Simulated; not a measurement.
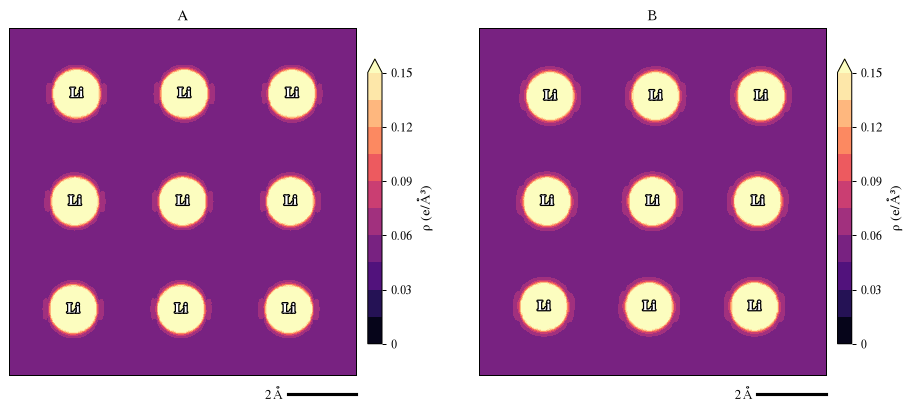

Li. The valence electron density of two cells that differ in size and shape, on the (101) plane of each (indices in the axes of the calculation cell), at one length scale and on one colour scale; one has 20.1 and the other 21.7 Å³ an atom.

Space group I4/mmm; computed without spin polarisation.

Computed with DFT r2SCAN, scalar-relativistic, plane waves, PAW.

Core electrons are frozen (PAW), and the valence fields are smoothed inside the atomic spheres.

Question: Which is the denser cell? Describe the effect of the change.

Answer: Panel B is the smaller cell, by 7 % in volume. From the larger cell to the smaller, one Li–Li contact goes from 3.14 to 3.07 Å, and the density at its midpoint from 0.05 to 0.06 e/Å³; the pressure goes from −0.4 to 0.6 GPa.

Timing: of two timed runs behind this (r2SCAN single point), the shorter took 10 s of wall time and the longer 11 s, on one thread of Arm Neoverse V1. The hosts were shared, and the program was a development build.
